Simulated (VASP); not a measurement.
Optical-spectrum calculation, with input and output: KNbO3 (part 4 of 4)

Continued. System: KNbO3 (P4mm, 5 atoms in the cell). Method: Kohn-Sham DFT of a periodic cell, r2SCAN, DFT+U, VASP PAW PBE potentials, recommended, no spin polarisation (VASP 6.6.1); cutoff 520 eV, 7×7×7 k-mesh, fermi-dirac of 0.05 eV. The structure derives from an entry of the Crystallography Open Database. It belongs to a series of runs on one base structure; here: volume scaled by 0.96.

## CONTCAR
```
KNbO3
   1.00000000000000
     3.9419933796000000    0.0000000000000000    0.0000000000000000
     0.0000000000000000    3.9419933796000000    0.0000000000000000
     0.0000000000000000    0.0000000000000000    4.0080878632000001
  Nb              K               O
     1     1     3
Direct
     0.5000000000000000    0.5000000000000000    0.5000000000000000
     0.0000000000000000    0.0000000000000000    0.0180000000000007
     0.0000000000000000    0.5000000000000000    0.5399999999999991
     0.5000000000000000    0.0000000000000000    0.5399999999999991
     0.5000000000000000    0.5000000000000000    0.0439999999999969

  0.00000000E+00  0.00000000E+00  0.00000000E+00
  0.00000000E+00  0.00000000E+00  0.00000000E+00
  0.00000000E+00  0.00000000E+00  0.00000000E+00
  0.00000000E+00  0.00000000E+00  0.00000000E+00
  0.00000000E+00  0.00000000E+00  0.00000000E+00
```

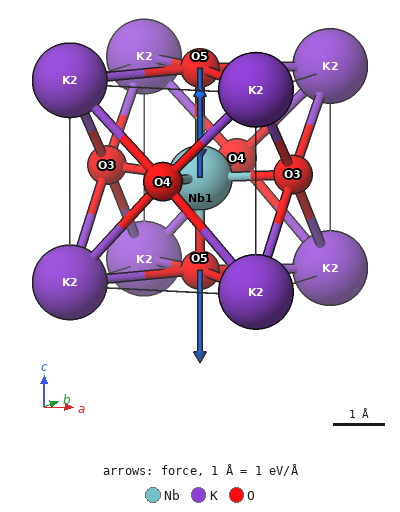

**Figure 1.** Forces on the atoms as blue arrows (ball-and-stick view of the cell of the calculation, seen slightly off an axis; atoms are numbered from 1 in the order of the input); the smallest are left out. The largest act on O5 (1.87 eV/Å); Nb1 (1.86 eV/Å). The geometry is not a stationary point of this energy.

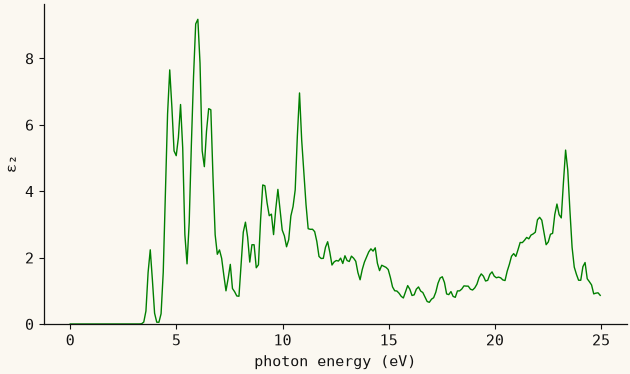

**Figure 2.** Imaginary part of the dielectric function (first component that the program prints). The highest peak, 9.2, lies at 6.01 eV.

This output came from the following input.

## INCAR
```
ALGO = Normal ; CSHIFT = 0.1
EDIFF = 1E-6 ; ENCUT = 520
ISIF = 2 ; ISMEAR = -1
LASPH = True ; LCHARG = False
LDAU = True ; LDAUJ = 0 0 0
LDAUL = 2 -1 -1 ; LDAUPRINT = 1
LDAUTYPE = 2 ; LDAUU = 5 0 0
LMAXMIX = 4 ; LMIXTAU = True
LOPTICS = True ; LREAL = False
LWAVE = False ; METAGGA = R2SCAN
NBANDS = 44 ; NEDOS = 1000
NELM = 60 ; PREC = Accurate
SIGMA = 0.05
```

## KPOINTS
```
k-points
0
Gamma
  7 7 7
```

## POSCAR
```
KNbO3
1.0
    3.9419933796      0.0000000000      0.0000000000
    0.0000000000      3.9419933796      0.0000000000
    0.0000000000      0.0000000000      4.0080878632
Nb K O
1 1 3
Direct
    0.5000000000      0.5000000000      0.5000000000
    0.0000000000      0.0000000000      0.0180000000
    0.0000000000      0.5000000000      0.5400000000
    0.5000000000      0.0000000000      0.5400000000
    0.5000000000      0.5000000000      0.0440000000
```

Run as:
```bash
cat potpaw_PBE.64/Nb_sv/POTCAR potpaw_PBE.64/K_sv/POTCAR potpaw_PBE.64/O/POTCAR > POTCAR
mpirun -np 1 vasp_std > vasp.out
```

## Key numbers

| quantity | value |
| --- | --- |
| outcome | converged |
| space group (tolerance 0.01 Å) | P4mm (99) |
| electrons treated | 40 |
| free energy | −59.0375 eV |
| Fermi energy of the self-consistent step | 4.466 eV |
| gap on the k-point mesh | 2.85 eV |
| pressure | 12.03 GPa |
| largest force (length of the vector) | 1.867 eV/Å |
| hardware | 1 thread of AMD EPYC (Zen 3), 64 GiB of memory available, shared host |
| wall time | 6.6 min |
| peak memory | 0.3 GiB |

## Remarks

The cell is under a pressure of 12.0 GPa at this level, so it is not at its volume of zero pressure.
